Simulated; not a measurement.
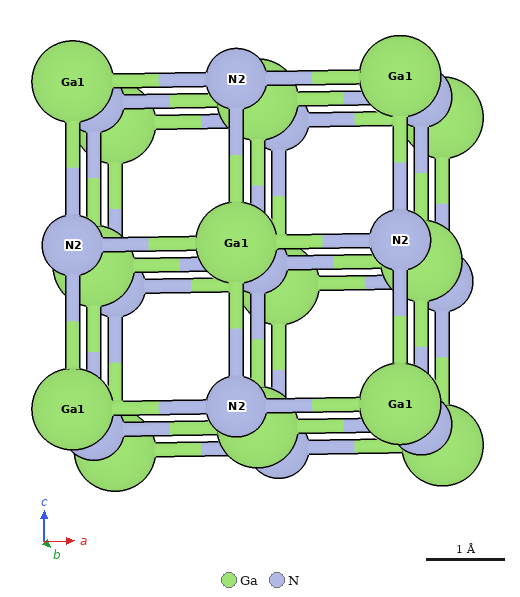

This is a symmetric starting cell of GaN. Style: ball-and-stick. Shown: the conventional cell (4 times the calculation's cell), from a free direction. Lengths and directions refer to the drawn axes.

Level of theory: DFT PBE, scalar-relativistic, plane waves, PAW. Set-up: plane-wave cutoff 420 eV; k-point mesh 12 × 12 × 12; occupations gaussian; smearing width 0.02 eV; no spin polarisation.

Now this is done to it. All lengths are scaled by +1.3 % (volume +4.0 %), the atoms keeping their fractional coordinates. No relaxation follows. The starting cell wasn't computed here and needn't be at equilibrium, so the pressure needn't be due to the change alone.

Predict the response.

The pressure is −7.8 GPa (not all of it need come from the change, since the unchanged cell can be under pressure at this level too). All forces vanish by symmetry. Near-neighbour distances before and after: Ga–N 2.135 → 2.163 Å. The space group stays Fm-3m (No. 225).

Timing: the PBE single point behind this (2 atoms in its input) took 3.7 s of wall time on one thread (processor not recorded). Launch command: `dft run input.yaml --threads 1 --pin off --max-ram 2560MiB --backend cpu --events-out ev --progress --plain --runs-dir out`. The program was a development build.
